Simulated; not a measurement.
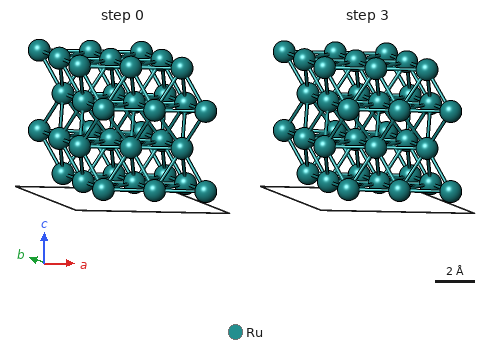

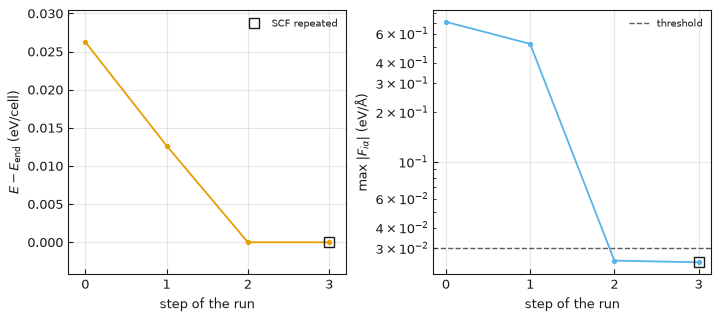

First and last geometry of a constrained relaxation of a slab of composition Ru (cut from the P6_3/mmc phase), with the history of the run. A ball-and-stick model of the 3 × 3 repeat of the cell, outlined in the plane, without the vacuum, seen slightly off an axis.

Case: clean slab, lower half held. The slab is the (0 0 1) face of Ru. 2 atoms are held fixed.

Method: DFT PBEsol, scalar-relativistic, plane waves, PAW.

The input:
```yaml
crystal:
  lattice:
    - [2.6895239996, 0.0, 0.0]
    - [-1.3447619998, 2.3291961078, 0.0]
    - [0.0, 0.0, 23.3778814236]
  atoms:
    - { symbol: Ru, position: [0.6666666667, 0.3333333333, 0.3635915439] }
    - { symbol: Ru, position: [0.3333333333, 0.6666666667, 0.4545305146] }
    - { symbol: Ru, position: [0.6666666667, 0.3333333333, 0.5454694854] }
    - { symbol: Ru, position: [0.3333333333, 0.6666666667, 0.6364084561] }
basis:
  ecutwfc: 420
kpoints:
  mp_grid: { grid: [12, 12, 1] }
hamiltonian:
  xc: pbesol
scf:
  occupations: { method: gaussian, width: 0.1 }
output:
  forces: true
  eigenvalues: true
  write_density: true
  write_potential: true
  elf: true
  volumetric_format: npy
relax:
  adjacent_minimum: "off"
  f_tol: 0.03
  max_steps: 70
  constraints: [{ sites: [0, 1] }]
efield:
  axis: 3
  dipole_correction: true
  ramp_width: 0.04
```

Launched with:
```bash
dft run input.yaml --threads 2 --pin off --max-ram 5120MiB --backend cpu --events-out ev --progress --plain --runs-dir out
```

Read the history and describe the run.

Answer. It converged. The energy falls by 26.3 meV per cell of the calculation in 2 accepted moves (3 points after the start). Largest force component left free by the constraints: 0.71 eV/Å at the start, 0.025 eV/Å at the end. 1 step only repeated the SCF at the same geometry. Ru4 moves most: 0.080 Å along the normal (−c). The cell stays as it was. Near-neighbour distances that change, for instance: Ru3–Ru4 2.633 → 2.576 Å.

```tsv
step	E − E(0), meV/atom	largest force component, eV/Å	note
0	0.00	0.7065	
1	-3.40	0.5197	
2	-6.57	0.0252	
3	-6.57	0.0246	same geometry, SCF repeated
```
